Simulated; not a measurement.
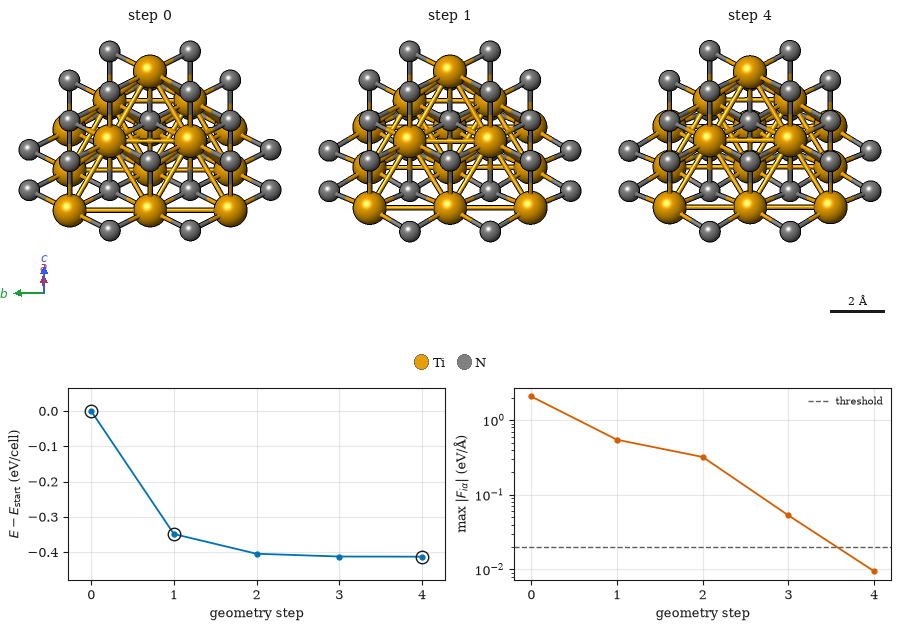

Frames of a relaxation of a slab of composition TiN (cut from the Fm-3m phase), marked on the history of the run. The picture is a ball-and-stick view of the atoms within 5.0 Å of the atom that moves most (axes of the 3 × 2 repeat of the cell, outlined in the plane, without the vacuum), seen from a free direction.

Case: (1 0 0) slab, atoms relaxed. The slab is the (1 0 0) face of TiN.

These are results of DFT PBE, scalar-relativistic, plane waves, PAW, not measurements. (plane-wave cutoff 420 eV; k-point mesh 12 × 12 × 1; occupations gaussian; smearing width 0.1 eV; no spin polarisation; dipole correction; atoms relaxed in a fixed cell; force threshold 0.02 eV/Å; at most 60 steps)

> Describe the path.

The largest moves relative to the structure's centre, 0.13 Å, are those of Ti atoms. Largest moves by element: Ti 0.13 Å, N 0.05 Å. The cell stays as it was. Some distances before and after: N–Ti 2.123 → 1.980 Å, N–Ti 2.123 → 2.200 Å, Ti–Ti 3.003 → 2.929 Å, Ti–Ti 3.003 → 2.962 Å. Among the angles between lasting bonds that change: Ti–N–Ti 180.0° → 170.2°, Ti–N–Ti 90.0° → 85.1°, Ti–N–Ti 180.0° → 178.0°. The energy falls by 0.413 eV per cell of the calculation in 4 geometry steps. The largest force component goes from 2.1 to 0.0095 eV/Å. Cost: 79 s on 4 threads of Intel(R) Xeon(R) Platinum 8259CL CPU @ 2.50GHz (Skylake/Cascade Lake), on a shared host, peak memory 0.91 GiB. From step 0 to 1: Ti atoms move most (0.11 Å), energy −0.348 eV per cell of the calculation. From step 1 to 4: Ti atoms move most (0.04 Å), energy −64.2 meV per cell of the calculation.

```tsv
step	E − E(0), meV/atom	largest force component, eV/Å
0	0.00	2.0783
1	-29.04	0.5475
2	-33.70	0.3217
3	-34.35	0.0531
4	-34.39	0.0095
```
